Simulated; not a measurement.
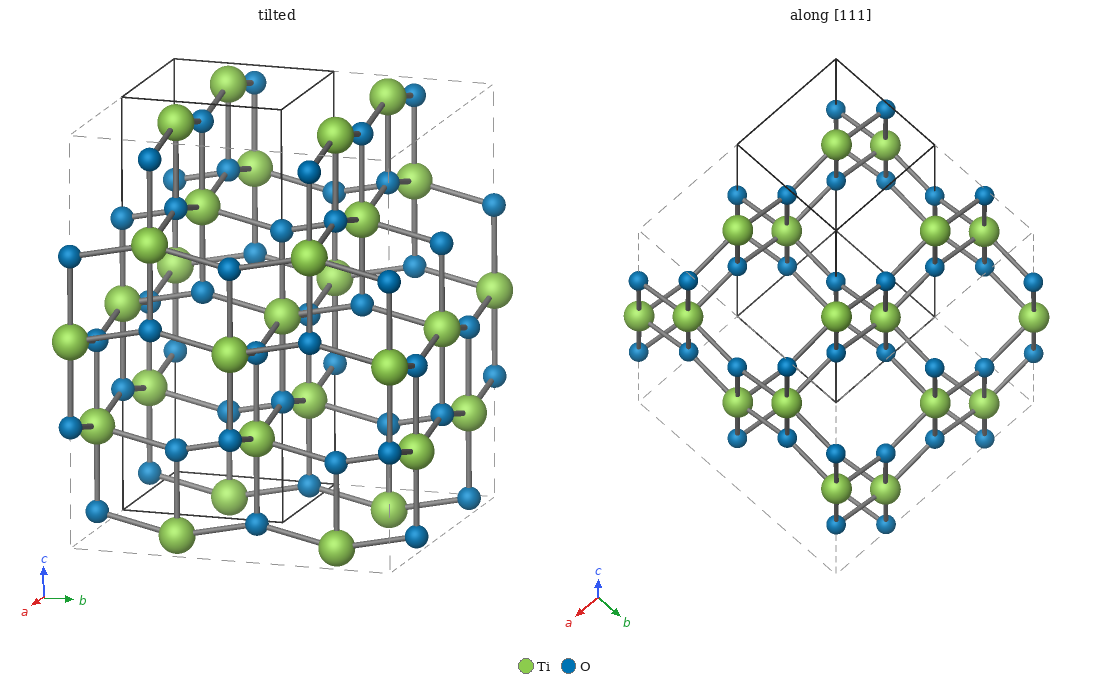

The figure gives a ball-and-stick picture of the atoms, viewed slightly off an axis and along [111]. Shown are 2×2×1 repeats of the unit cell, one of them outlined in solid lines. Cell: a = 3.778 Å, b = 3.778 Å, c = 9.585 Å, α = 90.00°, β = 89.43°, γ = 90.00°.

Summary of the structure:

- The compound is TiO$_{2}$.
- Strictly the space group is C2/m (No. 12, within 0.01 Å). It is a distorted form of a body-centred tetragonal structure, space group I4_1/amd (No. 141) within 0.25 Å: anatase.
- There are 12 atoms in the cell: 4 Ti, 8 O.
- Ti is surrounded by six O at about 1.9 to 2.0 Å. Each O has three Ti at about 1.9 to 2.0 Å. Some metal-metal contacts may not be counted.
- The bonds build a three-dimensional framework.

The structure was taken from a structure listed in the Materials Project. Later steps of the study changed the cell or its atoms. The atoms were relaxed in a fixed cell with DFT r2SCAN, scalar-relativistic, plane waves, PAW.

Cost: the r2SCAN relaxation behind this (12 atoms in its input) needed 6.1 min (wall time) on one thread of Arm Neoverse V2, with a peak memory of 0.9 GiB. The host was shared with other jobs. The program was a development build.
